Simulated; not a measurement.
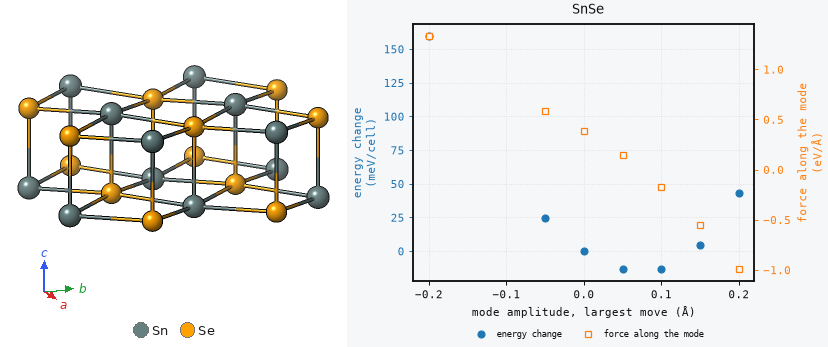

Plotted: energy change and force along the mode against mode amplitude for SnSe, space group P4/nmm (No. 129). The slab (repeated in the plane, vacuum cut away) is drawn beside the plot.

The given structure:
```xyz
4
Lattice="4.2853 0.0000 0.0000 0.0000 4.2853 0.0000 0.0000 0.0000 10.9907" Properties=species:S:1:pos:R:3 pbc="T T T"
Sn    2.1427    0.0000    4.0911
Sn    0.0000    2.1427    6.8996
Se    2.1427    0.0000    6.7707
Se    0.0000    2.1427    4.2200
```

Displacement pattern for amplitude 1 (x, y, z for each atom, in the order of the cell):
```json
{"atom": "Sn1", "x": "0.00", "y": "0.00", "z": "0.97"}
{"atom": "Sn2", "x": "0.00", "y": "0.00", "z": "-0.97"}
{"atom": "Se3", "x": "0.00", "y": "0.00", "z": "1.00"}
{"atom": "Se4", "x": "0.00", "y": "0.00", "z": "-1.00"}
```

Computed with an electronic-structure code: a normal mode of the cell frozen into a crystal at growing amplitude, by plane-wave density functional theory with PAW datasets, free energies less that of the undisturbed cell; scalar-relativistic. Level: LDA, no spin polarisation.

| setting | value |
| --- | --- |
| wave cutoff | 420 eV |
| k mesh | 6×6×4 |
| occupations | Gaussian |
| smearing width | 0.05 eV |
| k shift | (0, 0, 0) (mesh steps) |
| start | as given |

The points at mode amplitude −0.150 Å, −0.100 Å and 0.175 Å are left out of the plot. What values does the calculation give there?

| mode amplitude, largest move (Å) | energy change (meV/cell) | force along the mode (eV/Å) |
| --- | --- | --- |
| −0.150 | 102.1 | 0.99 |
| −0.100 | 58.5 | 0.77 |
| 0.175 | 21.1 | −0.77 |

Note: reference crystal is not relaxed.

Cost: 10 of the runs behind this (LDA single point; inputs of 4 atoms) took 6.3 to 10 s of wall time each (median 6.8 s), on 1 to 2 threads of Arm Neoverse V1 or Intel Xeon Platinum 8488C (Sapphire Rapids). Launch command of the longest: `dft run input.yaml --threads 1 --pin off --max-ram 2560MiB --backend cpu --events-out ev --progress --plain --runs-dir out`. The hosts were shared, so the times are rough. The program was a development build.
